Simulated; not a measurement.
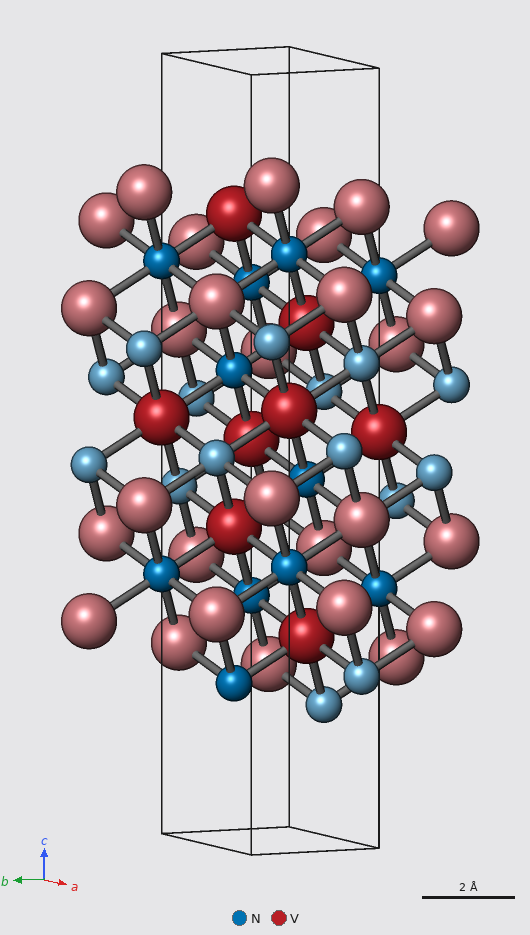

Ball-and-stick representation of a periodic structure, projected from a general direction. The simulation cell is outlined; an atom on or near a face, edge or corner is repeated at each equivalent position. Bonded atoms from the next cells complete the picture, in fainter colours.

Notes on the structure:

Its composition is VN. With Z = 5, the cell contains 5 V, 5 N. The bond counts per atom are V 3 to 6 (mean 5.4) and N 3 to 6 (mean 5.4). Some metal-metal contacts may not be counted. The contacts within bonding distance build VN layers parallel to (001).

Starting structure: a structure based on an entry of the Crystallography Open Database, from which, or from its relaxed cell, a slab was cut. Earlier steps of the study may have refined or changed the cell and positions. It was the input of a calculation with the program.

At this level of theory the cell isn't at rest (forces up to 4.2 eV/Å), so its distances can differ from those at equilibrium, the more so the softer the solid.

A run of the PBEsol single point behind this (10 atoms in its input) needed 6.8 s (wall time) on one thread of Intel Xeon 6975P-C (Granite Rapids), with a peak memory of 0.45 GiB. The host was shared, and the program was a development build.
